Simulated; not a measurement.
System: zincblende InP, space group F-43m (No. 216), 2 atoms in the primitive cell.

```xyz
2
Lattice="0.0000 2.9305 2.9305 2.9305 0.0000 2.9305 2.9305 2.9305 0.0000" Properties=species:S:1:pos:R:3 pbc="T T T"
In    0.0000    0.0000    0.0000
P     4.3957    4.3957    4.3957
```

Level of theory: revPBE, built-in PAW, no spin polarisation, no spin-orbit coupling, 8×8×8 k mesh, 420 eV cutoff.

What will the band structure and density of states look like? The path is Γ–X–W–K–Γ–L–U–W–L–K|U–X.

A semiconductor. The gap along this path is 0.81 eV and direct: both edges lie at Γ. Three bands meet at the valence-band top at Γ: it is triply degenerate (spin aside). The top valence band spans 2.9 eV and the lowest conduction band 3.5 eV. The direct gaps are 2.55 eV at L, 0.81 eV at Γ and 4.37 eV at K.

Spin-orbit coupling is left out, which matters for In. The PAW data sets were made with another functional. LDA, GGA and most meta-GGA functionals understate gaps. The cell is at 5 GPa in this functional.

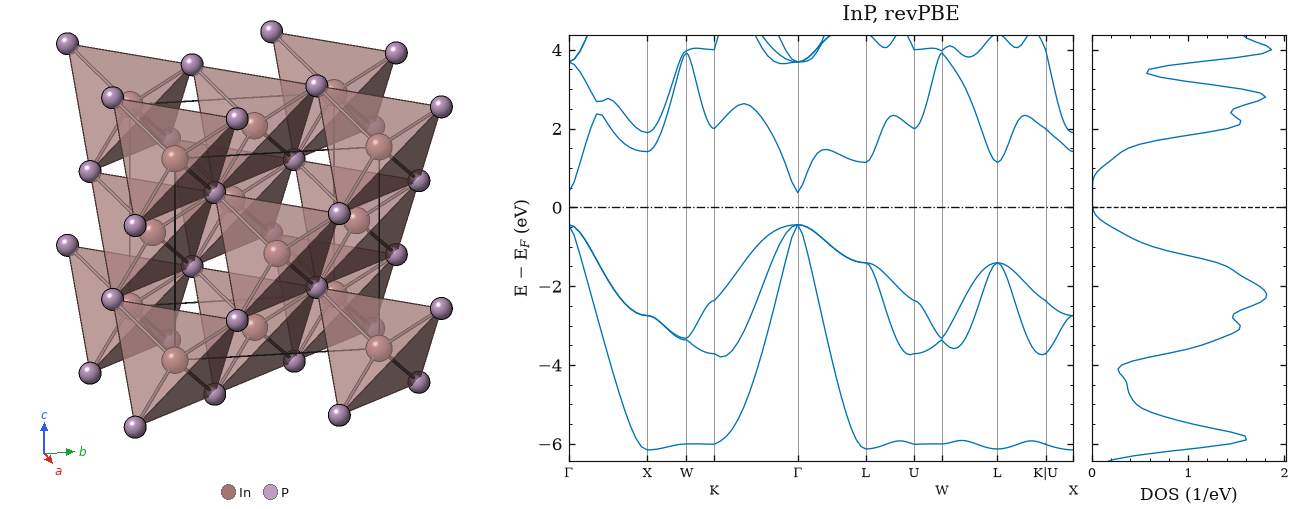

Band structure and density of states, beside the structure. Energies are counted from the Fermi level. The DOS curve is built from the levels of the k mesh with Gaussians 0.55 eV wide, which also blur the band edges; ripples of that width can come from the mesh.

Timing: the revPBE band structure behind this (2 atoms in its input) took 4.9 s (wall time) on 2 threads of Arm Neoverse V2, with a peak memory of 0.31 GiB. Command: `dft run input.yaml --threads 2 --pin off --max-ram 5632MiB --backend cpu --events-out ev --progress --plain --runs-dir out`. The host was shared, and the program was a development build.
